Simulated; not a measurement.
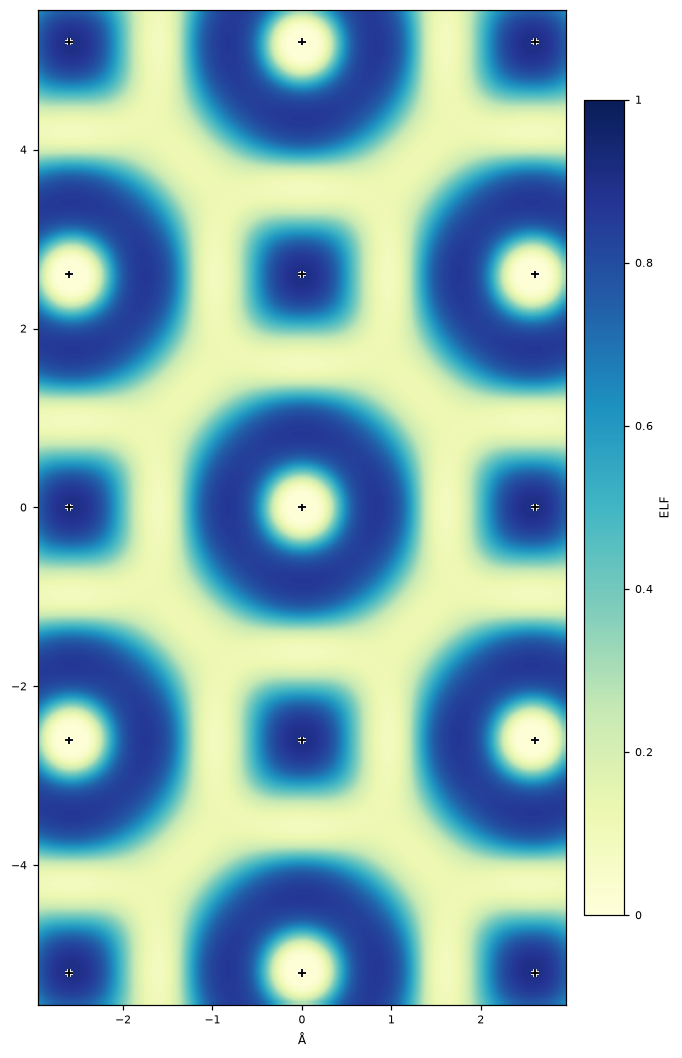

The ELF on a plane through atoms (crosses mark nuclei in the plane).

These are results of an electronic-structure code, Kohn-Sham DFT of a periodic cell, PBE, built-in PAW, not measurements.

Candidates:
A. Co, a = 2.47 Å, b = 2.47 Å, c = 8.09 Å, α = 90.00°, β = 90.00°, γ = 120.00°. Space group P6₃/mmc; a cell that goes back to a database of computed crystals (as listed there, or changed since), not necessarily the ambient phase; computed pressure about −3 GPa in this cell; spin-polarised.
B. MnS, a = 5.21 Å, b = 5.21 Å, c = 5.21 Å, α = 90.00°, β = 90.00°, γ = 90.00°. Space group Fm-3m; computed pressure about −23 GPa in this cell; the program warned that no starting moments were given; spin-polarised, but the moments vanished.

### Which candidate gave the map?

Candidate B: MnS on the (100) plane of the conventional cell, which holds Mn and S. Mn–S (2.60 Å): the ELF peaks at about 0.85 in the valence shell of S, 0.8 Å from its nucleus, and is about 0.45 at the midpoint.

Run times: of two timed runs behind this (PBE single point; inputs of 2 to 4 atoms), the shorter took 0.9 s of wall time and the longer 51 s, on 2 threads of Arm Neoverse V1 or Arm Neoverse V2. The hosts were shared, and the program was a development build.
